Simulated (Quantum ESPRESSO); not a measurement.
# Run report: GaN, band-structure run (part 2 of 2)

The same run, continued: GaN (2 atoms in the cell); Kohn-Sham DFT of a periodic cell, PBE, PseudoDojo 0.4.1 SR PBE standard, no spin polarisation (Quantum ESPRESSO 7.5); cutoff 1142.88 eV, 10×10×10 k-mesh, fermi-dirac of 0.05 eV. The structure derives from a Materials Project entry.

Geometry of the input (Å; fractional positions):
```
0.0000  2.2535  2.2535
2.2535  0.0000  2.2535
2.2535  2.2535  0.0000
Ga 0.0000  0.0000  0.0000
N  0.2500  0.2500  0.2500
```

**What the program printed, continued**
```
     total energy              =    -173.75981750 Ry
     estimated scf accuracy    <          7.7E-09 Ry

     iteration # 11     ecut=    84.00 Ry     beta= 0.50
     Davidson diagonalization with overlap
     ethr =  1.10E-11,  avg # of iterations =  2.0

     End of self-consistent calculation

          k = 0.0000 0.0000 0.0000 (  1989 PWs)   bands (ev):

    -5.3158  -2.9755  -2.9755  -2.9755  -2.6690  -2.6690  10.5899  10.5899
    10.5899  12.3486  20.9456  20.9456  20.9456  28.2039  29.4302

          k = 0.0707 0.0707-0.0707 (  2004 PWs)   bands (ev):

    -5.2081  -2.9621  -2.9621  -2.9342  -2.6702  -2.6702   9.4978  10.4838
    10.4838  13.1997  20.4431  21.1075  21.1075  28.1129  28.1129

          k = 0.1414 0.1414-0.1414 (  2012 PWs)   bands (ev):

    -4.9406  -2.9314  -2.9314  -2.7619  -2.6688  -2.6688   7.6904  10.2230
    10.2230  14.2790  19.6555  21.3662  21.3662  27.0439  27.3547

          k = 0.2121 0.2121-0.2121 (  2012 PWs)   bands (ev):

    -4.6661  -2.9045  -2.9045  -2.6550  -2.6550  -2.3476   5.8226   9.9282
     9.9282  14.9629  19.2756  21.3365  21.3365  26.3440  27.8369

          k = 0.2828 0.2828-0.2828 (  2012 PWs)   bands (ev):

    -4.5095  -2.8932  -2.8932  -2.6324  -2.6324  -1.7250   4.2536   9.7074
     9.7074  15.2180  19.2767  21.1075  21.1075  26.1902  29.2172

          k =-0.3536-0.3536 0.3536 (  2006 PWs)   bands (ev):

    -4.4658  -2.8913  -2.8913  -2.6212  -2.6212  -1.3627   3.5702   9.6267
     9.6267  15.2634  19.3254  20.9926  20.9926  26.2412  30.1991

          k = 0.1414-0.0000 0.0000 (  2017 PWs)   bands (ev):

    -5.1727  -2.9501  -2.9501  -2.9362  -2.6786  -2.6618   9.5025  10.2757
    10.2757  13.4688  20.1067  21.2678  21.2678  26.0261  29.6170

          k = 0.2121 0.0707-0.0707 (  2001 PWs)   bands (ev):

    -4.9601  -2.9298  -2.9181  -2.8209  -2.6732  -2.6546   8.1767   9.9420
    10.0549  14.3887  19.4205  21.3702  21.6055  24.9628  29.2766

          k = 0.2828 0.1414-0.1414 (  2001 PWs)   bands (ev):

    -4.6936  -2.9056  -2.8870  -2.7116  -2.6418  -2.4337   6.4425   9.6263
     9.7247  15.2137  19.0266  20.9953  21.7375  25.3572  28.3637

          k = 0.3536 0.2121-0.2121 (  1997 PWs)   bands (ev):

    -4.5133  -2.8924  -2.8723  -2.6784  -2.6249  -1.8527   4.8069   9.3488
     9.4387  15.6697  18.8499  20.8306  21.5643  26.2655  28.3776

          k =-0.2828-0.4243 0.4243 (  2006 PWs)   bands (ev):

    -4.4448  -2.8895  -2.8704  -2.6480  -2.6204  -1.3339   3.7904   9.0597
     9.4326  15.8372  18.7318  20.9504  21.3489  26.8429  29.2419

          k =-0.2121-0.3536 0.3536 (  2006 PWs)   bands (ev):

    -4.4581  -2.8884  -2.8740  -2.6386  -2.6377  -1.4579   4.0187   8.9441
     9.6058  15.8478  18.7930  20.8972  21.3085  27.0714  28.8771

          k =-0.1414-0.2828 0.2828 (  2004 PWs)   bands (ev):

    -4.5618  -2.8913  -2.8857  -2.6678  -2.6516  -2.0580   5.3137   9.0463
     9.9053  15.6322  19.0263  20.7622  21.4530  27.0895  27.1492

          k =-0.0707-0.2121 0.2121 (  2003 PWs)   bands (ev):

    -4.7812  -2.9133  -2.9071  -2.6912  -2.6837  -2.5519   7.0016   9.3771
    10.2340  15.0016  19.3643  20.9484  21.5263  26.1611  27.0606

          k = 0.0000-0.1414 0.1414 (  2015 PWs)   bands (ev):

    -5.0474  -2.9463  -2.9357  -2.8556  -2.6804  -2.6581   8.5573   9.9280
    10.4643  14.0180  19.9025  21.2149  21.2913  26.5922  27.1300

          k = 0.2828-0.0000 0.0000 (  2001 PWs)   bands (ev):

    -4.8264  -2.8810  -2.8810  -2.8216  -2.6431  -2.6307   7.9421   9.5292
     9.5292  14.8635  18.6031  22.0943  22.0943  23.1122  31.3557

          k = 0.3536 0.0707-0.0707 (  2011 PWs)   bands (ev):

    -4.6238  -2.8638  -2.8415  -2.7799  -2.6306  -2.3768   6.8143   9.0945
     9.1558  15.4027  18.2032  21.3440  22.4667  23.6663  31.1138

          k = 0.4243 0.1414-0.1414 (  2009 PWs)   bands (ev):

    -4.4675  -2.8665  -2.8193  -2.7462  -2.6175  -1.8375   5.4378   8.5147
     8.9467  15.9122  18.2510  20.7162  22.4792  24.7920  30.8609

          k =-0.2121-0.4950 0.4950 (  2008 PWs)   bands (ev):

    -4.3957  -2.8754  -2.8153  -2.7064  -2.6177  -1.2518   4.3556   7.9605
     8.9611  16.3537  18.1732  20.8667  22.2580  25.6956  30.8323

          k =-0.1414-0.4243 0.4243 (  1993 PWs)   bands (ev):

    -4.3895  -2.8803  -2.8213  -2.6771  -2.6411  -1.1263   4.1807   7.6223
     9.1928  16.8224  17.9584  20.8393  22.0507  26.7777  29.1992

          k =-0.0707-0.3536 0.3536 (  2004 PWs)   bands (ev):

    -4.4453  -2.8815  -2.8385  -2.6743  -2.6696  -1.5934   5.0169   7.6485
     9.5725  16.8693  18.2112  20.2913  21.9542  27.2046  27.8922

          k = 0.0000-0.2828 0.2828 (  2013 PWs)   bands (ev):

    -4.5822  -2.8881  -2.8740  -2.6900  -2.6775  -2.1702   6.1416   8.2436
     9.9737  16.0877  18.9770  20.1215  21.8291  26.0463  27.9529

          k = 0.4243 0.0000-0.0000 (  2008 PWs)   bands (ev):

    -4.5035  -2.8323  -2.7896  -2.7896  -2.6199  -2.1478   6.4193   8.7147
     8.7147  15.0963  17.7073  21.8072  23.1570  23.1570  32.5647

          k = 0.4950 0.0707-0.0707 (  2013 PWs)   bands (ev):

    -4.4021  -2.8513  -2.7563  -2.7559  -2.6097  -1.6796   5.5771   8.1282
     8.4495  15.0794  17.7678  21.4184  23.4696  23.9848  32.8587

          k =-0.1414-0.5657 0.5657 (  2018 PWs)   bands (ev):

    -4.3480  -2.8597  -2.7470  -2.7387  -2.6119  -1.1250   4.8460   7.2425
     8.4345  15.4874  18.2116  21.2916  23.3501  24.4298  32.4229

          k =-0.0707-0.4950 0.4950 (  2015 PWs)   bands (ev):

    -4.3370  -2.8668  -2.7561  -2.7171  -2.6361  -0.8515   4.6100   6.5514
     8.6732  16.1224  18.4466  21.2332  22.9866  24.8947  30.3040

          k =-0.0000-0.4243 0.4243 (  2011 PWs)   bands (ev):

    -4.3672  -2.8741  -2.7865  -2.6924  -2.6649  -1.0889   4.8278   6.5963
     9.0982  16.9769  18.0921  20.6241  22.5146  26.4294  28.3328

          k = 0.5657-0.0000 0.0000 (  2020 PWs)   bands (ev):

    -4.3496  -2.8771  -2.7101  -2.7101  -2.6012  -1.3628   5.0892   8.1166
     8.1166  14.3377  17.4140  21.9906  24.1293  24.1293  32.6629

          k =-0.0707-0.6364 0.6364 (  2018 PWs)   bands (ev):

    -4.3206  -2.8818  -2.7032  -2.6953  -2.6014  -0.9856   4.6798   7.5387
     8.0425  14.4640  17.6049  22.0824  24.2192  24.2748  32.7021

          k = 0.0000-0.5657 0.5657 (  2018 PWs)   bands (ev):

    -4.3150  -2.8684  -2.7219  -2.7091  -2.6191  -0.7751   4.6848   6.6406
     8.2463  15.1834  18.2333  21.9376  23.7815  24.0156  32.1847

          k =-0.7071 0.0000 0.0000 (  2044 PWs)   bands (ev):

    -4.3128  -2.8961  -2.6784  -2.6784  -2.5940  -0.9189   4.4768   7.8992
     7.8992  13.9720  17.2831  22.3045  24.5496  24.5496  32.3152

          k = 0.2828 0.1414 0.0000 (  2001 PWs)   bands (ev):

    -4.7514  -2.9007  -2.8854  -2.7494  -2.6533  -2.5336   7.2306   9.1249
     9.9142  15.2089  18.8892  21.0103  21.9644  24.5482  28.9519

          k = 0.3536 0.2121-0.0707 (  2005 PWs)   bands (ev):

    -4.5477  -2.8813  -2.8575  -2.7224  -2.6409  -2.0944   5.8806   8.4943
     9.6022  16.0262  18.6154  20.3762  22.1159  25.2889  29.1777

          k =-0.2828-0.4243 0.5657 (  2011 PWs)   bands (ev):

    -4.4333  -2.8801  -2.8406  -2.6910  -2.6306  -1.4840   4.5700   8.2009
     9.2659  16.5372  18.2325  20.5335  22.0043  26.3590  29.3506

          k =-0.2121-0.3536 0.4950 (  2010 PWs)   bands (ev):

    -4.4007  -2.8821  -2.8364  -2.6710  -2.6302  -1.1505   3.9822   8.1258
     9.1197  16.7217  17.9907  20.8036  21.9335  26.8874  29.3563

          k = 0.4243 0.1414-0.0000 (  2010 PWs)   bands (ev):

    -4.4805  -2.8377  -2.8263  -2.7609  -2.6233  -1.9804   6.0202   8.2804
     8.9215  15.7210  18.0461  20.8118  22.9480  24.1132  31.3171

          k =-0.2121-0.4950 0.6364 (  2013 PWs)   bands (ev):

    -4.3873  -2.8499  -2.8064  -2.7267  -2.6219  -1.4050   5.1025   7.6105
     8.5768  16.2021  18.2438  20.4848  22.9307  24.9482  31.1109

          k =-0.1414-0.4243 0.5657 (  2005 PWs)   bands (ev):

    -4.3515  -2.8640  -2.7922  -2.7018  -2.6330  -0.9627   4.4892   7.1260
     8.5031  16.7201  18.1784  20.7250  22.6775  25.5568  30.0002

          k =-0.0707-0.3536 0.4950 (  2002 PWs)   bands (ev):

    -4.3629  -2.8680  -2.7989  -2.6919  -2.6504  -1.0541   4.6464   6.9536
     8.7672  17.3378  17.8078  20.4529  22.5797  26.1661  28.9464

          k = 0.0000-0.2828 0.4243 (  2009 PWs)   bands (ev):

    -4.4260  -2.8676  -2.8251  -2.7108  -2.6483  -1.5675   5.2965   7.3851
     9.2129  17.0439  18.1011  19.9880  22.4748  25.8479  29.2405

          k =-0.1414-0.5657 0.7071 (  2016 PWs)   bands (ev):

    -4.3459  -2.8601  -2.7586  -2.7050  -2.6096  -1.2233   5.0392   7.6921
     7.9988  15.1244  17.8991  21.4510  23.5215  24.5227  32.7625

          k =-0.0707-0.4950 0.6364 (  2011 PWs)   bands (ev):

    -4.3200  -2.8565  -2.7669  -2.6893  -2.6238  -0.8266   4.7694   6.8704
     7.9082  15.7127  18.3875  21.4529  22.8747  24.9548  31.4701

          k = 0.0000-0.4243 0.5657 (  2007 PWs)   bands (ev):

    -4.3245  -2.8581  -2.7736  -2.6892  -2.6475  -0.7627   4.8009   6.3448
     8.2349  16.4708  18.5624  21.0270  22.6631  25.2947  29.8191

          k =-0.7071 0.1414 0.0000 (  2014 PWs)   bands (ev):

    -4.3114  -2.8768  -2.7255  -2.6766  -2.6079  -0.8211   4.5993   7.5404
     7.5694  14.7983  17.8317  22.1479  23.3946  24.8506  32.9005

          k =-0.1414-0.4243 0.7071 (  1994 PWs)   bands (ev):

    -4.3362  -2.8416  -2.8071  -2.6868  -2.6409  -0.9421   4.8990   6.8779
     7.9856  16.7246  18.5262  20.3228  22.7621  25.5176  30.0119

          k =-0.0707-0.3536 0.6364 (  2002 PWs)   bands (ev):

    -4.3195  -2.8453  -2.7976  -2.6712  -2.6523  -0.7288   4.8124   6.6301
     7.6883  16.9313  18.6649  20.6009  22.3215  25.7471  29.6465

          k =-0.7071 0.2828 0.0000 (  2002 PWs)   bands (ev):

    -4.3091  -2.8411  -2.7943  -2.6677  -2.6410  -0.6662   4.8555   7.0092
     7.0450  16.4390  18.8037  21.3430  21.8052  25.6380  30.4181

     the Fermi energy is    11.4945 ev

!    total energy              =    -173.75981750 Ry
     estimated scf accuracy    <          3.3E-10 Ry
     smearing contrib. (-TS)   =      -0.00000000 Ry
     internal energy E=F+TS    =    -173.75981750 Ry

     The total energy is F=E-TS. E is the sum of the following terms:
     one-electron contribution =     -52.62454473 Ry
     hartree contribution      =      43.67395895 Ry
     xc contribution           =     -48.13491461 Ry
     ewald contribution        =    -116.67431711 Ry

     convergence has been achieved in  11 iterations

     Forces acting on atoms (cartesian axes, Ry/au):

     atom    1 type  1   force =     0.00000000   -0.00000000    0.00000000
     atom    2 type  2   force =     0.00000000    0.00000000   -0.00000000

     Total force =     0.000000     Total SCF correction =     0.000000

     Computing stress (Cartesian axis) and pressure

          total   stress  (Ry/bohr**3)                   (kbar)     P=       51.83
   0.00035231  -0.00000000   0.00000000           51.83       -0.00        0.00
  -0.00000000   0.00035231   0.00000000           -0.00       51.83        0.00
   0.00000000   0.00000000   0.00035231            0.00        0.00       51.83

=------------------------------------------------------------------------------=
   JOB DONE.
=------------------------------------------------------------------------------=
```

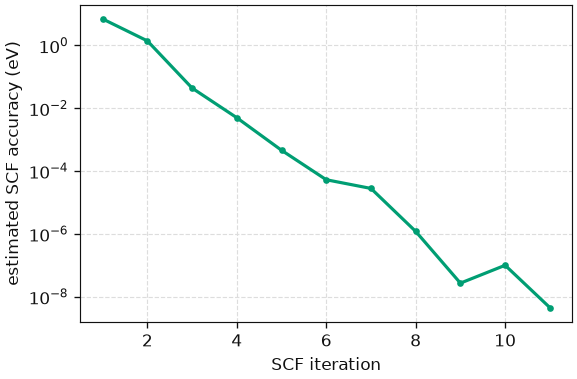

Convergence of the self-consistent field: estimated SCF accuracy against the iteration. The field takes 11 iterations in all.

**Key numbers**

| quantity | value |
| --- | --- |
| outcome | converged |
| space group (tolerance 0.01 Å) | F-43m (216) |
| electrons treated | 18 |
| free energy | −2364.1228 eV |
| Fermi energy | 11.495 eV |
| gap on the k-point mesh | 1.76 eV |
| gap on the band path | 1.76 eV |
| pressure | 5.18 GPa |
| largest force (length of the vector) | under 0.001 eV/Å |
| wall time | 50 s |
| peak memory | 0.09 GiB |

Notes on the run: negative rho. The cell is under a pressure of 5.2 GPa at this level, so it is not at its volume of zero pressure.

Hardware used: one thread of Arm Neoverse V1. The host was shared with other jobs.
